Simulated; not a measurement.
# Ga3H2N3O: single-point calculation (part 2 of 3)

Ga3H2N3O (slab, 36 atoms in the cell); DFT PBE+D3(BJ), scalar-relativistic, plane waves, PAW, spin-polarised; cutoff 420 eV, 3×3×1 k-mesh, Gaussian smearing of 0.05 eV, collinear spins. The structure derives from an entry of the Crystallography Open Database. It belongs to a series of runs on one base structure; here: the whole at its places in the relaxed adsorbed structure.

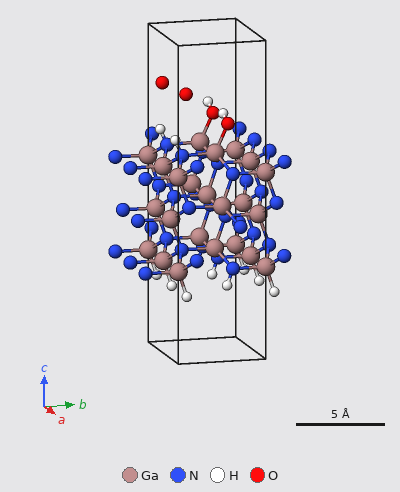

*The structure (ball-and-stick view of the cell of the calculation, with the vacuum cut short, seen slightly off an axis; bonded neighbours outside the cell are drawn too).*

The program's output, continued
```
SCF iter   1: F=—  HF=-52441.053192 eV  |F-HF|=—  |Δ(HF+E_count)|=         —  Δρ=5.01e-2 (↑5.01e-2 ↓4.87e-2)  dr2=9.84e1  dr2_m=8.88e-1  M=2.000 μB ∫|m|=2.009 μB  β_m=1.00  ethr=3.10e-3  p=-0.000 e·Å  D=-3.09e-6 V/Å  ΔV_dip=0.00 eV  dr2_dipole=1.38e-2  V_vac-E_F(+/−)=6.90/6.90 eV  ⟨swp⟩=6.8  Hψ=6574  notcnv=0  defer=224
efield: sawtooth ramp at fractional position 0.9705 (placed from the atoms, in the widest stretch of the axis that holds none; the zero of the levels goes with the place), width 0.0400; the density the first Hamiltonian is built on has a dipole p = -0.000 e·Å; the dipole correction subtracts the counter field D = -3.09e-6 V/Å, which shifts the + side's vacuum level by +0.00 eV against the − side's; the planar-averaged density in the ramp window peaks in size at 5.2e-6 e/Å³
preconditioner: auto → Resta (q_TF=auto, 2.186 Å⁻¹)  ε∞=2.4  [insulator: Δε(μ)=0.397 eV  Ē_g=16.410 eV  σ=0.050 eV  W_gap=1.00  n_scr=156 (ndim 8)  ℏωp=19.1 eV  f_vac=0.562  D(μ)=0.00/eV (n_scr^D=0)  ε∞_Penn≈2.4  vacuum switching on, ρ_ref=2.0e-2 e/Å³]
spin=Collinear: Resta preconditioning applied to the charge; magnetization (m = ρ↑ − ρ↓) channel mixes plain (no charge-response kernel on spin).
SCF iter   2: F=—  HF=-52416.750002 eV  |F-HF|=—  |Δ(HF+E_count)|=    2.43e1  Δρ=2.03e-2 (↑2.03e-2 ↓2.00e-2)  dr2=1.50e1  dr2_m=2.03e-2  M=2.000 μB ∫|m|=2.040 μB  β_m=1.00  ethr=3.10e-3  p=-0.058 e·Å  D=-1.13e-2 V/Å  ΔV_dip=0.32 eV  dr2_dipole=7.88e-5  V_vac-E_F(+/−)=6.36/6.04 eV  ⟨swp⟩=3.0  Hψ=3294  notcnv=0  defer=309  κ⁻¹=1.0e0(r=1)
SCF iter   3: F=—  HF=-52413.349689 eV  |F-HF|=—  |Δ(HF+E_count)|=    3.40e0  Δρ=1.12e-2 (↑1.12e-2 ↓1.11e-2)  dr2=2.30e0  dr2_m=2.12e-3  M=2.000 μB ∫|m|=2.044 μB  β_m=1.00  ethr=3.10e-3  p=-0.065 e·Å  D=-1.26e-2 V/Å  ΔV_dip=0.35 eV  dr2_dipole=1.33e-3  V_vac-E_F(+/−)=6.08/5.73 eV  ⟨swp⟩=2.2  Hψ=2974  notcnv=0  defer=313  κ⁻¹=9.4e-3(r=2)
SCF iter   4: F=—  HF=-52413.091916 eV  |F-HF|=—  |Δ(HF+E_count)|=   2.58e-1  Δρ=2.03e-3 (↑2.03e-3 ↓2.02e-3)  dr2=1.26e-1  dr2_m=4.64e-5  M=2.000 μB ∫|m|=2.045 μB  β_m=1.00  ethr=9.28e-4  p=-0.019 e·Å  D=-3.66e-3 V/Å  ΔV_dip=0.10 eV  dr2_dipole=1.97e-3  V_vac-E_F(+/−)=5.65/5.54 eV  ⟨swp⟩=2.5  Hψ=2689  notcnv=0  defer=314  κ⁻¹=8.1e-4(r=3)
SCF iter   5: F=—  HF=-52413.125764 eV  |F-HF|=—  |Δ(HF+E_count)|=   3.38e-2  Δρ=9.72e-4 (↑9.71e-4 ↓9.72e-4)  dr2=2.66e-2  dr2_m=1.81e-5  M=2.000 μB ∫|m|=2.044 μB  β_m=1.20  ethr=5.07e-5  p=-0.037 e·Å  D=-7.06e-3 V/Å  ΔV_dip=0.20 eV  dr2_dipole=2.90e-4  V_vac-E_F(+/−)=5.57/5.37 eV  ⟨swp⟩=2.4  Hψ=2905  notcnv=0  defer=314
Mixer restart at iter 5: flushing history
spin-set hold released at iteration 5 (site moments contracting): the magnetisation degrees of freedom join the quasi-Newton model from the next iteration; the mixer history was flushed
SCF iter   6: F=—  HF=-52413.145143 eV  |F-HF|=—  |Δ(HF+E_count)|=   1.94e-2  Δρ=6.76e-4 (↑6.70e-4 ↓6.76e-4)  dr2=1.32e-2  dr2_m=4.39e-6  M=2.000 μB ∫|m|=2.045 μB  β_m=0.59  ethr=1.07e-5  p=-0.044 e·Å  D=-8.54e-3 V/Å  ΔV_dip=0.24 eV  dr2_dipole=2.08e-5  V_vac-E_F(+/−)=5.56/5.32 eV  ⟨swp⟩=2.4  Hψ=2351  notcnv=0  defer=314
density mixer auto → msr1: gapped (density of states about μ 0.06 of a free-electron gas's, 156 screened modes)
SCF iter   7: F=—  HF=-52413.170114 eV  |F-HF|=—  |Δ(HF+E_count)|=   2.50e-2  Δρ=1.87e-4 (↑1.83e-4 ↓1.87e-4)  dr2=1.10e-3  dr2_m=6.84e-6  M=2.000 μB ∫|m|=2.046 μB  β_m=0.59  ethr=5.32e-6  p=-0.042 e·Å  D=-8.13e-3 V/Å  ΔV_dip=0.23 eV  dr2_dipole=2.06e-5  V_vac-E_F(+/−)=5.51/5.28 eV  ⟨swp⟩=2.0  Hψ=2552  notcnv=0  defer=314
SCF iter   8: F=—  HF=-52413.171021 eV  |F-HF|=—  |Δ(HF+E_count)|=   9.07e-4  Δρ=7.41e-5 (↑7.41e-5 ↓6.70e-5)  dr2=1.49e-4  dr2_m=2.06e-6  M=2.000 μB ∫|m|=2.046 μB  β_m=0.61  ethr=4.45e-7  p=-0.044 e·Å  D=-8.56e-3 V/Å  ΔV_dip=0.24 eV  dr2_dipole=3.66e-7  V_vac-E_F(+/−)=5.51/5.27 eV  ⟨swp⟩=2.0  Hψ=2703  notcnv=0  defer=314
SCF iter   9: F=—  HF=-52413.171093 eV  |F-HF|=—  |Δ(HF+E_count)|=   7.20e-5  Δρ=3.09e-5 (↑2.70e-5 ↓3.09e-5)  dr2=2.90e-5  dr2_m=6.91e-7  M=2.000 μB ∫|m|=2.046 μB  β_m=0.65  ethr=6.02e-8  p=-0.044 e·Å  D=-8.51e-3 V/Å  ΔV_dip=0.24 eV  dr2_dipole=1.78e-9  V_vac-E_F(+/−)=5.51/5.27 eV  ⟨swp⟩=2.2  Hψ=2590  notcnv=0  defer=313
SCF iter  10: F=—  HF=-52413.171334 eV  |F-HF|=—  |Δ(HF+E_count)|=   2.41e-4  Δρ=1.61e-5 (↑1.25e-5 ↓1.61e-5)  dr2=5.89e-6  dr2_m=1.24e-7  M=2.000 μB ∫|m|=2.046 μB  β_m=0.62  ethr=1.17e-8  p=-0.044 e·Å  D=-8.51e-3 V/Å  ΔV_dip=0.24 eV  dr2_dipole=1.49e-9  V_vac-E_F(+/−)=5.51/5.27 eV  ⟨swp⟩=2.0  Hψ=2754  notcnv=0  defer=313
SCF iter  11: F=—  HF=-52413.171336 eV  |F-HF|=—  |Δ(HF+E_count)|=   1.97e-6  Δρ=1.20e-5 (↑5.22e-6 ↓1.20e-5)  dr2=2.39e-6  dr2_m=1.44e-7  M=2.000 μB ∫|m|=2.046 μB  β_m=0.53  ethr=2.37e-9  p=-0.044 e·Å  D=-8.50e-3 V/Å  ΔV_dip=0.24 eV  dr2_dipole=1.18e-9  V_vac-E_F(+/−)=5.51/5.27 eV  ⟨swp⟩=3.0  Hψ=2542  notcnv=0  defer=313
SCF iter  12: F=-52413.171336 eV  HF=-52413.171336 eV  |F-HF|=2.97e-8  |Δ(HF+E_count)|=   1.43e-7  Δρ=1.53e-6 (↑1.48e-6 ↓1.53e-6)  dr2=6.68e-8  dr2_m=2.04e-9  M=2.000 μB ∫|m|=2.046 μB  ethr=4.03e-11  p=-0.044 e·Å  D=-8.50e-3 V/Å  ΔV_dip=0.24 eV  dr2_dipole=8.81e-10  V_vac-E_F(+/−)=5.51/5.27 eV  ⟨swp⟩=20.0  Hψ=10751  notcnv=0
SCF 1 converged in 12 iterations: F = -52413.171336 eV  dr2 = 6.68e-8
  greatest PAW one-centre occupation: 0.996 electrons in one spin orbital (limit 2), on the Ga atom at site 21 (counted from 0), in its partial waves of l = 2
SCF converged after 12 iterations
Magnetization: 2.0000 μB (125.0000 up, 123.0000 down)
Absolute magnetization: 2.0471 μB (∫|ρ↑−ρ↓|, with the PAW one-centre terms)
Spin contamination: 0.0046 ħ² per cell (⟨S²⟩ above its minimum at these occupations)
Per-site moments (μB) at R_I (Å): [(1.5804825926169093e-8, 0.651602953777698), (1.978394307648586e-7, 0.6516142997013309), (3.638275498538575e-8, 0.4224557677226913), (2.038691780536151e-7, 0.4224568546617416), (6.627255391085416e-8, 0.8061150341746054), (-2.7919557139422527e-7, 0.8061150341746054), (1.116506998460914e-5, 0.8061150341746053), (-2.543982849426196e-6, 0.8061150341746053), (3.443334129562084e-6, 0.8061150341746053), (1.0098930936704447e-6, 0.8061150341746053), (3.3710080668563586e-6, 0.8061150341746054), (-3.436292134462175e-6, 0.8061150341746054), (-1.4689612588142986e-6, 0.8053296562715947), (2.8307479441609427e-6, 0.8031661506502473), (1.22829758667127e-5, 0.8037984212386227), (6.819743468052572e-5, 0.803460912067903), (1.710746136471655e-5, 0.8037984212386227), (4.285038910768382e-5, 0.803460912067903), (-6.0269476295345055e-6, 0.8040429126532874), (5.8108949576445625e-5, 0.8031661506502473), (3.067010194639484e-5, 0.7613403822294379), (2.8382319799287448e-5, 0.7598833256959097), (0.00026275581309542615, 0.42570216627073076), (1.1777464124864703e-5, 0.4257812769422392), (-1.6601070137430488e-6, 0.651602953777698), (5.903938967528087e-7, 0.6516142997013309), (-2.379814052424621e-7, 0.4224557677226913), (-2.5818213224318825e-7, 0.4224568546617416), (0.0017724393192779244, 0.40178133109558767), (0.00016067178923251962, 0.40287803875075995), (1.1714435162194453e-5, 0.40178133109558767), (4.5238482447763274e-5, 0.40287803875075995), (2.565896483859294e-5, 0.42570216627073076), (-2.1410768908184163e-6, 0.4257812769422392), (0.5471292006365827, 0.5022900188186947), (0.5613021711788306, 0.5022900188186947)]
Free energy (F): -52413.171336 eV
Harris-Foulkes:  -52413.171336 eV  (|F-HF|=2.97e-8)
Internal energy: -52413.171336 eV  (E = F + TS)
E sigma→0 (E₀):  -52413.171336 eV
Fermi energy:    -0.227368 eV
Dipole field:    D = -0.008515 V/Å  (p = -0.044074 e·Å, saw-weighted, corrected)
Work function:   Φ+ = 5.5101 eV   Φ− = 5.2706 eV
Levels:          The Fermi level and band energies are counted from a zero that moves with the ramp; work functions are not
--- Per-component energies (eV) ---
  E_band       = -2618.773762
  E_kinetic    = 3764.647192
  E_local      = -352221.809346  (includes V_loc(G=0)·N_el)
  E_nonlocal   = 5898.419113
  E_hartree    = 173701.925233
  E_xc         = -1903.804391
  E_vxc        = -2066.624031  (∫ρ·V_xc dr)
  E_paw        = -26080.426164  (= ΣΔE_a)
  E_vpaw       = -5396.146553  (= ΣTr[D̂ρ^β])
  E_aug_tail   = 0.000270  (compensation charges beyond the density's cutoff)
  E_efield     = 0.000188  (sawtooth field / dipole correction)
  E_vefield    = -1.110359  (∫n·V_field dr)
  E_ewald      = 144433.237115
  E_disp       = -5.360546  (pairwise vdW)
  E_smearing   = -0.000000  (= −TS)
  E_closure    = 0.000000  (closes the sum)
  Σ components = -52413.171336   (vs F -52413.171336, Δ=0.00e0)
--- Forces (eV/Å), atoms counted from 1 ---
  atom   1  Ga    -0.00025668     0.58809339    -0.94637546
  atom   2  Ga     0.00021130     0.58802010    -0.94737516
  atom   3  N      0.00011663    -0.04872744     0.53937276
  atom   4  N     -0.00035067    -0.04914119     0.53645432
  atom   5  Ga     0.00507360    -0.51933869    -0.00333872
  atom   6  Ga    -0.00492074    -0.51913668    -0.00238236
  atom   7  N      0.00194073    -0.13970041     0.63923492
  atom   8  N     -0.00122327    -0.13973663     0.63853793
  atom   9  Ga     0.00751970     0.16735466    -0.03434829
  atom  10  Ga    -0.00270638     0.16602505    -0.03469331
  atom  11  N      0.01813972    -0.04818730    -0.18945524
  atom  12  N     -0.01545072    -0.04892459    -0.19116212
  atom  13  Ga     0.00080200     0.00133953     0.00302272
  atom  14  Ga    -0.00038492    -0.00070464    -0.00100646
  atom  15  N     -0.00055147     0.00029201     0.00075348
  atom  16  N      0.00094162     0.00018753     0.00110856
  atom  17  Ga     0.00239738    -0.00332573     0.00196337
  atom  18  Ga    -0.00081705     0.00059412    -0.00051377
  atom  19  N     -0.00121256     0.00014829    -0.00672007
  atom  20  N     -0.00342746     0.00066146     0.00377802
  atom  21  Ga    -0.00440279     0.00466533     0.00802986
  atom  22  Ga     0.00479691     0.00393847    -0.00439418
  atom  23  N      0.00429662    -0.00727159     0.00024446
  atom  24  N     -0.00447398     0.00044300     0.00425389
  atom  25  H     -0.00001061    -0.00000568    -0.00004547
  atom  26  H      0.00003462     0.00000410     0.00003417
  atom  27  H      0.00003629    -0.00005308    -0.00005469
  atom  28  H      0.00001805    -0.00000662    -0.00004420
  atom  29  O      0.00618626     0.00451079    -0.00468314
  atom  30  O     -0.01239742    -0.00018148    -0.00303171
  atom  31  H     -0.00092895    -0.00297975    -0.00385197
  atom  32  H      0.00314926     0.00055732     0.00457845
  atom  33  H     -0.00289423     0.00379654    -0.00001093
  atom  34  H      0.00056391    -0.00109764    -0.00914901
  atom  35  O     -0.00175746    -0.00230708     0.00112321
  atom  36  O      0.00200112     0.00015884     0.00013783
  max |Σ_I F_I| component: 5.83e-5 eV/Å
--- Band table (eV; the first three rows and the last of 10) ---
  k-point 0 ↑: bands = ["-27.5123", "-19.0172", "-18.7735", "-16.8586", "-16.6866", "-16.4333", "-16.2718", "-16.2447", "-15.8592", "-15.8536", "-15.8483", "-15.7989", "-15.7490", "-15.6967", "-15.6195", "-15.4233", "-14.3574", "-14.3115", "-14.3063", "-14.3051", "-14.2938", "-14.2799", "-14.2760", "-14.2587", "-14.2578", "-14.2542", "-14.2341", "-14.2227", "-14.2135", "-14.1980", "-14.1912", "-14.1863", "-14.1695", "-14.1503", "-14.1468", "-14.1250", "-14.1133", "-14.0896", "-14.0874", "-14.0763",
      "-14.0738", "-14.0689", "-14.0671", "-14.0591", "-14.0443", "-14.0324", "-14.0160", "-14.0033", "-13.9927", "-13.9873", "-13.9741", "-13.9539", "-13.9513", "-13.9407", "-13.9190", "-13.9013", "-13.8727", "-13.8453", "-13.8037", "-13.7839", "-13.7750", "-13.7446", "-13.7422", "-13.7230", "-13.6727", "-13.6635", "-13.5257", "-13.2973", "-13.2520", "-12.8770", "-12.8430", "-12.8297", "-12.5038", "-12.4794", "-12.1064", "-12.0542", "-8.3500", "-8.2617", "-8.2211", "-7.6039",
      "-7.3674", "-7.3302", "-7.3070", "-7.0747", "-7.0082", "-6.9151", "-6.6902", "-6.6058", "-6.3918", "-6.0394", "-5.9985", "-5.8996", "-5.4109", "-5.0628", "-5.0364", "-4.9464", "-4.8900", "-4.7535", "-4.5982", "-4.4287", "-4.0627", "-3.9423", "-3.4436", "-3.4002", "-3.2437", "-2.9396", "-2.8553", "-2.8327", "-2.7994", "-2.7645", "-2.4176", "-2.2946", "-2.2733", "-2.2177", "-2.0387", "-1.8433", "-1.7768", "-1.6921", "-1.6700", "-1.5136",
      "-1.5075", "-1.3291", "-1.2585", "-1.0863", "-1.0282", "1.7545", "3.1230", "3.5900", "4.1003", "4.3704", "4.5023", "4.5243", "4.6703", "4.8341", "4.8815", "4.9446", "5.0409", "5.1053", "5.2269", "5.3078", "5.4866", "5.6980", "5.8208", "5.8380", "6.1060", "6.2236", "6.5680", "6.6852", "6.8024", "6.8696", "6.9251", "7.1338", "7.1684", "7.2578", "7.5026", "7.6370", "7.7148", "7.7612", "7.7840", "7.9088",
      "8.0136"]
  k-point 1 ↑: bands = ["-27.5121", "-19.0080", "-18.7671", "-16.7226", "-16.5669", "-16.4037", "-16.2451", "-16.1265", "-15.9021", "-15.8136", "-15.8058", "-15.7736", "-15.7293", "-15.6921", "-15.5909", "-15.4233", "-14.3563", "-14.3157", "-14.3031", "-14.3025", "-14.2830", "-14.2734", "-14.2686", "-14.2563", "-14.2442", "-14.2418", "-14.2309", "-14.2238", "-14.2193", "-14.2017", "-14.1946", "-14.1890", "-14.1789", "-14.1673", "-14.1462", "-14.1314", "-14.1225", "-14.1168", "-14.0934", "-14.0923",
      "-14.0644", "-14.0587", "-14.0415", "-14.0377", "-14.0327", "-14.0270", "-14.0142", "-14.0098", "-13.9995", "-13.9841", "-13.9634", "-13.9550", "-13.9412", "-13.9295", "-13.9230", "-13.8859", "-13.8613", "-13.8454", "-13.8093", "-13.7876", "-13.7837", "-13.7617", "-13.7490", "-13.7126", "-13.6708", "-13.6657", "-13.5682", "-13.3332", "-13.3322", "-13.2947", "-12.9080", "-12.8669", "-12.7415", "-12.7323", "-12.3466", "-12.2699", "-8.3526", "-8.2638", "-8.2343", "-7.7535",
      "-7.5395", "-7.4854", "-7.4378", "-7.2119", "-7.0212", "-6.7613", "-6.7284", "-6.7079", "-6.4419", "-6.1814", "-6.0009", "-5.9158", "-5.5375", "-5.3593", "-4.9525", "-4.0780", "-3.9529", "-3.8640", "-3.7586", "-3.5348", "-3.4915", "-3.3180", "-3.2815", "-3.2513", "-3.0131", "-2.9882", "-2.8193", "-2.8140", "-2.6491", "-2.5730", "-2.3790", "-2.2783", "-2.2480", "-2.2427", "-2.1046", "-2.0384", "-2.0055", "-1.8939", "-1.8026", "-1.7415",
      "-1.6733", "-1.6017", "-1.5882", "-1.3842", "-1.3121", "2.9422", "3.2574", "3.5453", "3.7412", "3.8519", "3.8929", "4.2135", "4.4940", "4.5255", "4.5511", "4.8600", "4.8961", "5.2526", "5.2701", "5.6399", "5.9063", "6.1091", "6.2229", "6.4050", "6.4981", "6.5254", "6.6951", "6.7803", "6.8239", "7.0088", "7.0495", "7.0922", "7.1672", "7.2790", "7.3805", "7.4049", "7.4859", "7.5640", "7.6112", "7.7157",
      "7.8143"]
```

Timing: the PBE+D3(BJ) single point behind this (36 atoms in its input) took 39 s of wall time on 8 threads of Arm Neoverse V2, with a peak memory of 5.4 GiB. Command: `dft run input.yaml --threads 8 --pin off --max-ram 20480MiB --backend cpu --events-out ev --progress --plain --runs-dir out`. The host was shared, and the program was a development build.
